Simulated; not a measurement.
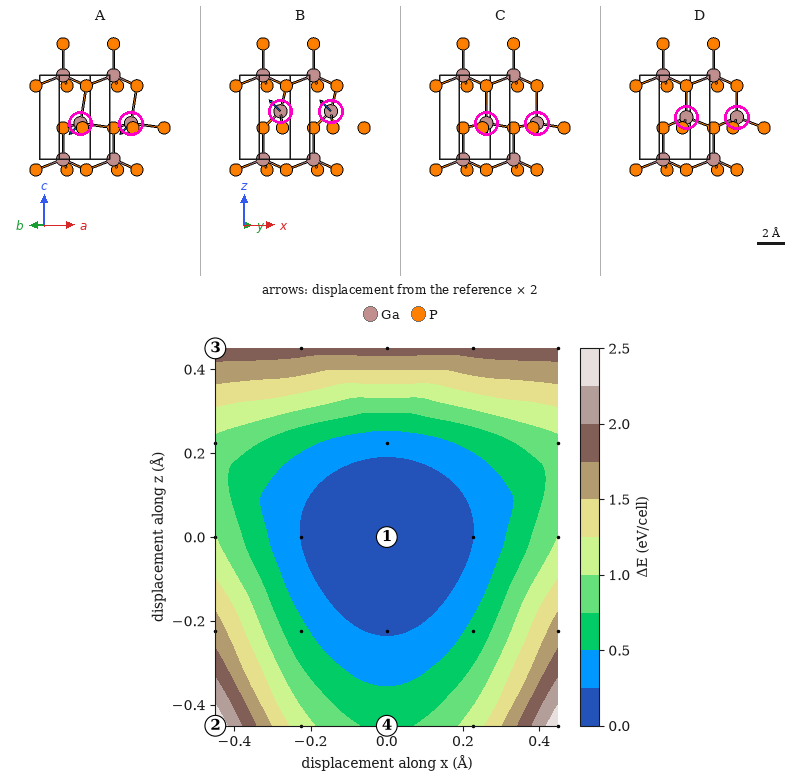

Energy scan for solid GaP (P6_3mc), in which a Ga atom (one in each cell of 4 atoms) is moved over the plane of the Cartesian directions x and z, all else fixed. The map is interpolated between the computed points (dots). The frames are shuffled; each belongs to one numbered point. Style: ball-and-stick. Shown: the cell of the calculation, repeated 2 × 1 × 1 with one cell outlined, nearly along the normal of the scanned plane. The ringed atoms are those of the scanned coordinates. Blue arrows: displacements from the reference.

All numbers below come from DFT LDA, scalar-relativistic, plane waves, PAW. (plane-wave cutoff 420 eV; k-point mesh 12 × 12 × 4; occupations gaussian; smearing width 0.05 eV; no spin polarisation). Energies (free energies at the smearing named) are counted from the cell as listed in its source, which wasn't relaxed.

Which frame belongs to which numbered point?

Answer. Point 1 is frame D, at (0.000, 0.000) and 0.00 eV/cell; 2 is frame A, at (−0.450, −0.450) and 2.44 eV/cell; 3 is frame B, at (−0.450, 0.450) and 1.89 eV/cell; 4 is frame C, at (0.000, −0.450) and 0.71 eV/cell. In pairs of (displacement along x (Å); displacement along z (Å)): the lowest computed point lies at (0.000, 0.000) (0.00 eV/cell), the highest at (−0.450, −0.450), (0.450, −0.450) (2.44 eV/cell). The band gap on the mesh, 1.20 eV in the reference, closes at 4 of the 14 computed points.

Run times: 14 of the runs behind this (LDA single point; inputs of 4 atoms) needed 19 s to 2 min of wall time each (median 80 s), on one thread of Intel Xeon at 2.5 GHz (Skylake/Cascade Lake). Launch command: `dft run input.yaml --threads 1 --pin off --max-ram 2560MiB --backend cpu --events-out ev --progress --plain --runs-dir out`. The hosts were shared, so the times are rough. The program was a development build.
